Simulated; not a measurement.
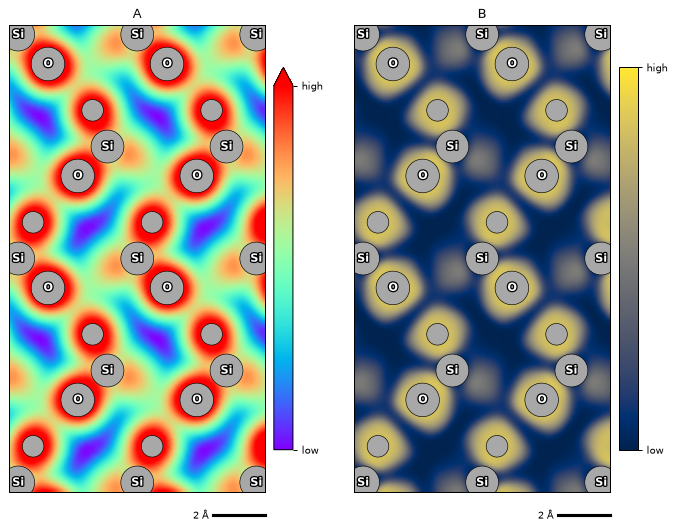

SiO2: 2 fields on the (011) plane of the conventional cell, with unlabelled colour scales. Grey discs cover the atomic cores.

Space group Fddd; a cell that goes back to a database of computed crystals (as listed there, or changed since), not necessarily the ambient phase; computed pressure about 15 GPa in this cell.

These are results of DFT r2SCAN, scalar-relativistic, plane waves, PAW, not measurements.

> Which field does each panel show? The fields are: electron localisation function and valence pseudo-density.

Panel A: valence pseudo-density. Panel B: electron localisation function.

Cost: the run behind this (12 atoms in its input) took 3.1 min on 2 threads of Arm Neoverse V1, with a peak memory of 1.3 GiB. The host was shared with other jobs. The program was a development build.
